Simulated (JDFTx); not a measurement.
**Single-point calculation at one volume of an equation of state of Re**

The run: single-point calculation at one volume of an equation of state of Re (Fm-3m, 1 atom in the cell). Method and program: Kohn-Sham DFT of a periodic cell, PBE, PseudoDojo-SR-PBE-0.5-standard, no spin polarisation (JDFTx 1.7.0 (patched build)).

The structure derives from an entry of the Crystallography Open Database. It belongs to a series of runs on one base structure; here: volume scaled by 1.06.

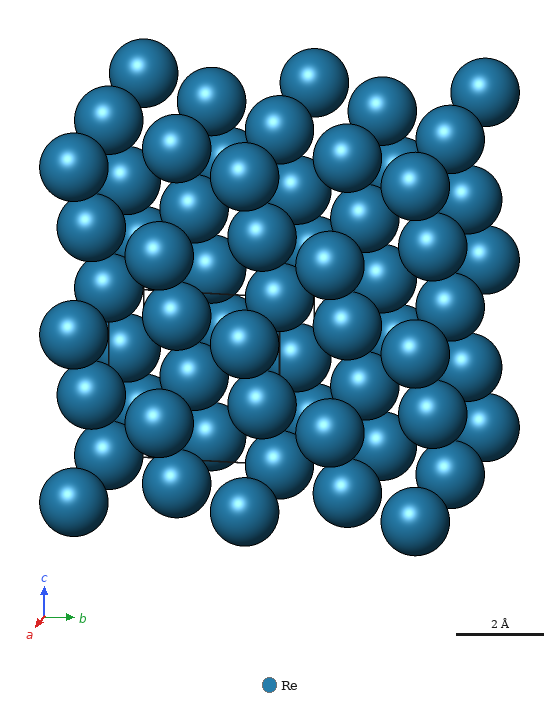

Figure 1. The structure (spheres-only view of the cell 4 times as large as that of the calculation, set on its symmetry axes, repeated 2 × 2 × 2, seen slightly off an axis).

## Input file
```
lattice \
    0.0000000000     3.8054082504     3.8054082504 \
    3.8054082504     0.0000000000     3.8054082504 \
    3.8054082504     3.8054082504     0.0000000000
coords-type Lattice
ion Re     0.0000000000     0.0000000000     0.0000000000 1

ion-species pseudo/Re.upf
elec-cutoff 36
elec-ex-corr gga-PBE
kpoint-folding 12 12 12
elec-smearing Fermi 0.0018374661
elec-n-bands 13
electronic-SCF nIterations 100 energyDiffThreshold 1e-08
electronic-minimize nIterations 30 energyDiffThreshold 1e-7
forces-output-coords Cartesian

dump-name run.$VAR
dump End Ecomponents EigStats BandEigs Kpoints Forces Stress ElecDensity Dtot KEdensity
```

Run on 1 thread of Arm Neoverse V1, 24 GiB of memory available, shared host.

Launch command:
```bash
jdftx -c 1 -i Re.in -o Re.out
```

## The program's output
```
*************** JDFTx 1.7.0 (patched build) ***************

Input parsed successfully to the following command list (including defaults):
[... the input with its defaults ...]

---------- Setting up symmetries ----------

Found 48 point-group symmetries of the bravais lattice
Found 48 space-group symmetries with basis
Applied RMS atom displacement 0 bohrs to make symmetries exact.

---------- Initializing the Grid ----------
R =
[            0      3.80541      3.80541  ]
[      3.80541            0      3.80541  ]
[      3.80541      3.80541            0  ]
unit cell volume = 110.213
G =
[   -0.82556    0.82556    0.82556  ]
[    0.82556   -0.82556    0.82556  ]
[    0.82556    0.82556   -0.82556  ]
Minimum fftbox size, Smin = [  32  32  32  ]
Chosen fftbox size, S = [  32  32  32  ]

---------- Exchange Correlation functional ----------
Initalized PBE GGA exchange.
Initalized PBE GGA correlation.

---------- Setting up pseudopotentials ----------
Width of ionic core gaussian charges (only for fluid interactions / plotting) set to 0

Reading pseudopotential file 'pseudo/Re.upf':
  'Re' pseudopotential, 'PBE' functional
  Generated using ONCVPSP code by D. R. Hamann
  15 valence electrons, 4 orbitals, 8 projectors, 1001 radial grid points, with lMax = 3
    5S    l: 0   occupation:  2.0   eigenvalue: -3.132941
    5P    l: 1   occupation:  6.0   eigenvalue: -1.727613
    5D    l: 2   occupation:  5.0   eigenvalue: -0.197231
    6S    l: 0   occupation:  2.0   eigenvalue: -0.218419
  Core radius for overlap checks: 2.00 bohrs.

Initialized 1 species with 1 total atoms.

Folded 1 k-points by 12x12x12 to 1728 k-points.

---------- Setting up k-points, bands, fillings ----------
Reduced to 72 k-points under symmetry.
Computing the number of bands and number of electrons
Calculating initial fillings.
nElectrons:  15.000000   nBands: 13   nStates: 72

----- Setting up reduced wavefunction bases (one per k-point) -----
average nbasis = 1137.104 , ideal nbasis = 1137.055

---------- Setting up ewald sum ----------
Optimum gaussian width for ewald sums = 1.940008 bohr.
Real space sum over 2197 unit cells with max indices [  6  6  6  ]
Reciprocal space sum over 2197 terms with max indices [  6  6  6  ]

---------- Allocating electronic variables ----------
Initializing wave functions:  linear combination of atomic orbitals
Note: number of bands (13) exceeds available atomic orbitals (10)
Re pseudo-atom occupations:   s ( 2 2 )  p ( 6 )  d ( 5 )
	FillingsUpdate:  mu: +0.796742622  nElectrons: 15.000000
LCAOMinimize: Iter:   0  F: -80.3075081292323034  |grad|_K:  6.300e-04  alpha:  1.000e+00
	FillingsUpdate:  mu: +0.803318598  nElectrons: 15.000000
LCAOMinimize: Iter:   1  F: -80.3091517958934844  |grad|_K:  1.128e-05  alpha:  6.716e-01  linmin: -6.304e-02  cgtest:  3.963e-01
LCAOMinimize: Encountered beta<0, resetting CG.
	FillingsUpdate:  mu: +0.803384392  nElectrons: 15.000000
LCAOMinimize: Iter:   2  F: -80.3091524895122717  |grad|_K:  1.629e-06  alpha:  8.981e-01  linmin:  1.643e-02  cgtest: -4.427e-02
	FillingsUpdate:  mu: +0.803368333  nElectrons: 15.000000
LCAOMinimize: Iter:   3  F: -80.3091525008857303  |grad|_K:  9.478e-08  alpha:  7.108e-01  linmin: -2.676e-04  cgtest:  1.533e-01
LCAOMinimize: Encountered beta<0, resetting CG.
LCAOMinimize: Converged (|Delta F|<1.000000e-06 for 2 iters).

-------- Electronic minimization -----------
Will mix electronic density at each iteration.
	FillingsUpdate:  mu: +0.803368333  nElectrons: 15.000000
	FillingsUpdate:  mu: +0.798519846  nElectrons: 15.000000
SCF: Cycle:  0   F: -80.331619328358357   dF: -2.247e-02   |Residual|: 2.655e-02   |deigs|: 9.950e-02
	FillingsUpdate:  mu: +0.795146989  nElectrons: 15.000000
SCF: Cycle:  1   F: -80.332089175250573   dF: -4.698e-04   |Residual|: 1.109e-02   |deigs|: 5.837e-03
	FillingsUpdate:  mu: +0.793544519  nElectrons: 15.000000
SCF: Cycle:  2   F: -80.332125543613245   dF: -3.637e-05   |Residual|: 2.777e-03   |deigs|: 2.175e-03
	FillingsUpdate:  mu: +0.793700325  nElectrons: 15.000000
SCF: Cycle:  3   F: -80.332126625313350   dF: -1.082e-06   |Residual|: 3.584e-04   |deigs|: 3.729e-04
	FillingsUpdate:  mu: +0.793649001  nElectrons: 15.000000
SCF: Cycle:  4   F: -80.332126770463915   dF: -1.452e-07   |Residual|: 1.873e-04   |deigs|: 1.097e-04
	FillingsUpdate:  mu: +0.793642753  nElectrons: 15.000000
SCF: Cycle:  5   F: -80.332126787346482   dF: -1.688e-08   |Residual|: 5.742e-05   |deigs|: 5.348e-05
	FillingsUpdate:  mu: +0.793647307  nElectrons: 15.000000
SCF: Cycle:  6   F: -80.332126791989410   dF: -4.643e-09   |Residual|: 2.764e-05   |deigs|: 3.659e-05
	FillingsUpdate:  mu: +0.793649265  nElectrons: 15.000000
SCF: Cycle:  7   F: -80.332126793067332   dF: -1.078e-09   |Residual|: 1.089e-05   |deigs|: 3.130e-05
SCF: Converged (|Delta E|<1.000000e-08 for 2 iters).

Setting wave functions to eigenvectors of Hamiltonian

# Stress tensor in Cartesian coordinates [Eh/a0^3]:
[  0.000870449            0            0  ]
[            0  0.000870449            0  ]
[            0            0  0.000870449  ]

# Ionic positions in lattice coordinates:
ion Re   0.000000000000000   0.000000000000000   0.000000000000000 1

# Forces in Cartesian coordinates:
force Re  -0.000000000000000   0.000000000000000   0.000000000000000 1

# Energy components:
   Eewald =      -67.7715700127036058
       EH =       10.3691940224080472
     Eloc =      -39.5351705935887097
      Enl =        3.8105849616828107
      Exc =      -17.2438060680442540
 Exc_core =        6.4555040195255859
       KE =       23.5833586251389669
-------------------------------------
     Etot =      -80.3319050455811521
       TS =        0.0002217474861806
-------------------------------------
        F =      -80.3321267930673315

IonicMinimize: Iter:   0  F: -80.332126793067332  |grad|_K:  0.000e+00
IonicMinimize: Converged (|grad|_K<1.000000e-04).

#--- Lowdin population analysis ---
# oxidation-state Re +0.174

Dumping 'run.eigStats' ...
	eMin: -2.154141 at state 0 ( [ +0.000000 +0.000000 +0.000000 ] spin 0 )
	HOMO: +0.791877 at state 31 ( [ +0.000000 +0.250000 -0.416667 ] spin 0 )
	mu  : +0.793649
	LUMO: +0.794364 at state 54 ( [ +0.083333 +0.250000 -0.166667 ] spin 0 )
	eMax: +1.606760 at state 3 ( [ +0.000000 +0.000000 +0.250000 ] spin 0 )
	HOMO-LUMO gap: +0.002487
	Optical gap  : +0.020742 at state 19 ( [ +0.000000 +0.166667 +0.250000 ] spin 0 )
Done!
```

## Results in brief

| quantity | value |
| --- | --- |
| outcome | converged |
| space group (tolerance 0.01 Å) | Fm-3m (225) |
| electrons treated | 15 |
| free energy | −2185.9485 eV |
| Fermi energy | 21.596 eV |
| gap on the k-point mesh | none (metallic) |
| pressure | −25.61 GPa |
| largest force (length of the vector) | under 0.001 eV/Å |
| wall time | 28 s |
| peak memory | 0.09 GiB |

Spin–orbit coupling is left out, which matters for Re. The cell is under a tension of 26 GPa at this level, so it is not at its equilibrium volume.
